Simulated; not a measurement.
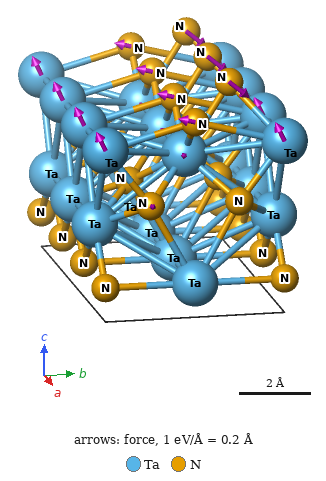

Starting geometry of a slab of composition Ta$_{4}$N$_{5}$ (cut from the P6/mmm phase) with the computed forces as purple arrows. The picture is a ball-and-stick view of the 3 × 1 repeat of the cell, outlined in the plane, without the vacuum, seen slightly off an axis.

Case: N put at a hollow Ta-N site. The slab is the (1 0 0) face of TaN with N on it. 3 atoms are held fixed.

Level of theory: DFT PBEsol, scalar-relativistic, plane waves, PAW. Set-up: plane-wave cutoff 420 eV; k-point mesh 10 × 6 × 1; occupations gaussian; smearing width 0.1 eV; no spin polarisation; dipole correction; atoms relaxed in a fixed cell; force threshold 0.03 eV/Å; at most 70 steps.

### Is this structure relaxed? If not, where do the atoms go?

It isn't relaxed: the largest force vector, on an N atom, is 3.92 eV/Å. The final displacements follow the starting forces only in part (cosine between the two patterns 0.60). An N atom moves most: 0.93 Å at 71° to the normal (+c side). Largest moves by element: N 0.93 Å, Ta 0.66 Å. The cell doesn't change. Near-neighbour distances that change, for instance: N–Ta 2.149 → 3.347 Å, N–Ta 2.416 → 3.433 Å, N–Ta 2.693 → 1.958 Å, N–Ta 2.668 → 1.991 Å. Near contacts open, among them: N–Ta (2.15 → 3.35 Å), N–Ta (2.42 → 3.43 Å). Among the angles between lasting bonds that change: Ta–N–Ta 80.2° → 114.5°, Ta–N–Ta 73.8° → 101.9°, Ta–N–Ta 173.6° → 145.8°. After 15 geometry steps the energy has fallen by 6.724 eV per cell of the calculation. Largest force component left free by the constraints: 3 eV/Å at the start, 0.0072 eV/Å at the end. Cost: 4.8 min on 2 threads of Intel(R) Xeon(R) Platinum 8488C (Sapphire Rapids), with other jobs on the host, peak memory 0.77 GiB.

Limits of the set-up: the cell has an odd number of electrons but was run without spin polarisation; the periodic images lie only 2.9 Å apart, so the values are limited by the cell's size.
